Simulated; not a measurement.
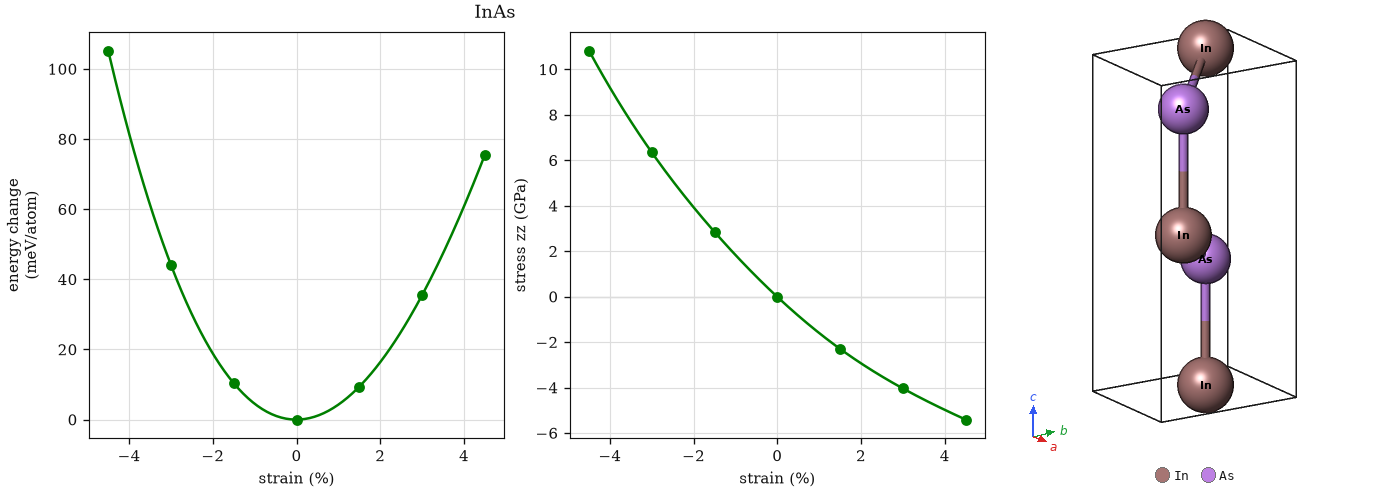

The plot gives the computed energy change and stress zz against strain for InAs, space group P6_3mc (No. 186). The cell is drawn beside the plot.

Structure:
```
CELL_PARAMETERS angstrom
4.29456 0.00000 0.00000
-2.14728 3.71920 0.00000
0.00000 0.00000 7.05771
ATOMIC_POSITIONS crystal
In 0.66667 0.33333 0.50055
In 0.33333 0.66667 0.00055
As 0.66667 0.33333 0.87495
As 0.33333 0.66667 0.37495
```

Computed with an electronic-structure code: energy, stress and cell of a relaxed crystal along a series of strains, atoms and what the cell freedom names relaxed within the symmetry; stress is positive in compression; plane waves with PAW datasets, Γ-centred k mesh; energies extrapolated to zero smearing. Level: PBEsol, no spin polarisation.

wave cutoff 420 eV; k mesh 12×12×8; occupations Gaussian; smearing width 0.1 eV; strain kind isotropic; cell freedom cell held, all vectors scaled.

Is the given structure stable along this path?

Answer. Yes: the energy rises on both sides of the starting structure, which is therefore a minimum along this path.

What does the stress zz do across the range?

Answer. It falls from 10.83 GPa at strain −4.5 % to −5.41 GPa at 4.5 %, and changes sign near 0.0 %.

Limits of the calculation: a crossing between the sampled k points may be missed; the gap is small or closes, and spin-orbit coupling could change it.

Wall times with 4 atoms in the input: PBEsol single point, 31 s on one thread of Arm Neoverse V1; PBEsol relaxation (6 runs), 47 to 99 s each on one thread of Intel Xeon Platinum 8259CL (Skylake/Cascade Lake). Launch command: `dft run input.yaml --threads 1 --pin off --max-ram 2560MiB --backend cpu --events-out ev --progress --plain --runs-dir out`. Each time covers all that its run computed. The hosts were shared, and the program was a development build.
